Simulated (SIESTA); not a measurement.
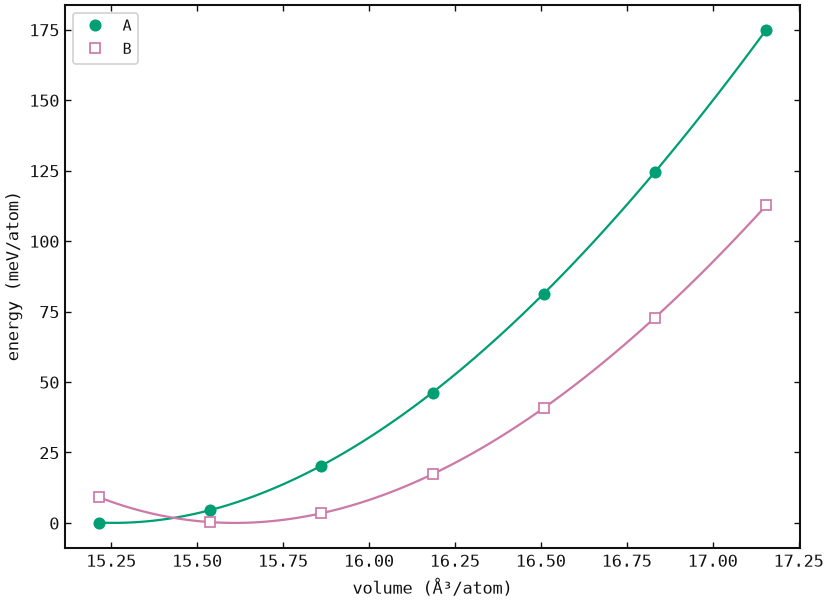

The figure compares two calculations of the energy against volume, each curve from its own zero. The first is for TaRu, space group Pm-3m (No. 221).

The cell holds 2 atoms.

Computed with SIESTA 5.4.2: DFT in numerical atomic orbitals with pseudopotentials, no spin polarisation; energies at scaled volumes of the given cell, shape and fractions fixed, counted from the fit's minimum, third-order Birch-Murnaghan fit. Level: LDA.

k mesh 8×8×8; occupations Fermi–Dirac; smearing width 0.05 eV; potentials PseudoDojo 0.4 standard, converted to PSML, two zetas on semicore shells; program settings basis DZP, mesh cutoff 800 Ry.

In the second, the level changes from LDA to PBEsol.

> Which of A and B is the second calculation, and what did the change do?

B. The equilibrium volume rises from 15.26 to 15.61 Å³/atom (+2.3 %) and the bulk modulus falls from 293 to 279 GPa (−4.8 %).

For LDA, limits of the calculation: the fit and the printed pressures may not fully agree, or the minimum may lie near the end of the range; mulliken charges of long orbitals; short basis over semicore shells.

For PBEsol, limits of the calculation: mulliken charges of long orbitals; short basis over semicore shells.

V0 and the bulk modulus come from third-order Birch–Murnaghan fits.

Wall times with 2 atoms in the input: LDA single point (7 runs), 89 s to 1.8 min each; PBEsol single point (7 runs), 93 s to 1.8 min each; LDA equation of state, 11 min; PBEsol equation of state, 12 min. They ran on one thread of Arm Neoverse V1. This isn't a like-for-like benchmark. The hosts were shared with other jobs.
